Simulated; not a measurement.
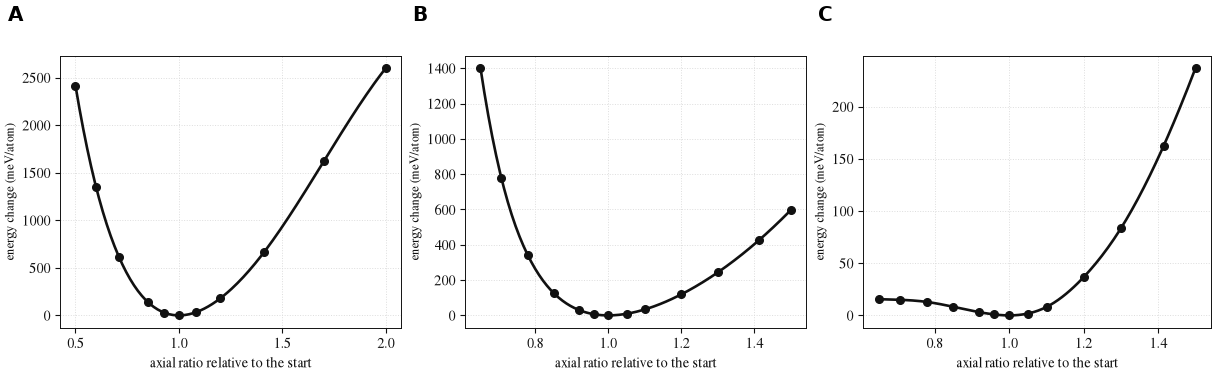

Each panel shows the energy change against relative axial ratio for one of these solids: Ca, Fm-3m (No. 225), 43.6 Å³/atom, path tetragonal; KTaO₃, Pm-3m (No. 221), 12.7 Å³/atom, path trigonal; MgSe, Fm-3m (No. 225), 20.2 Å³/atom, path tetragonal.

Calculation: deformation of a crystal at fixed volume, lengths along the axis scaled against those across it, fractional coordinates fixed, by plane-wave density functional theory with PAW datasets, free energies less that of the undisturbed cell, pressure positive in compression; scalar-relativistic. Level: PBE, no spin polarisation.

**Which panel belongs to which solid?**

A is KTaO₃ (energy change from 0 meV/atom to 2602 meV/atom); B is MgSe (energy change from 0 meV/atom to 1402 meV/atom); C is Ca (energy change from 0 meV/atom to 237 meV/atom).

For Ca, limits of the calculation: reference crystal is not relaxed.

For KTaO₃, limits of the calculation: atoms far too close at some points of the scan; gap closes along the scan on a mesh chosen for the insulator; reference crystal is not relaxed.

For MgSe, limits of the calculation: reference crystal is not relaxed.

Run times: 37 of the runs behind this (PBE single point) took 2.6 to 9.3 s of wall time each (median 6.5 s), on one thread of Arm Neoverse V1. Launch command: `dft run input.yaml --threads 1 --pin off --max-ram 2560MiB --backend cpu --events-out ev --progress --plain --runs-dir out`. The hosts were shared, so the times are rough. The program was a development build.
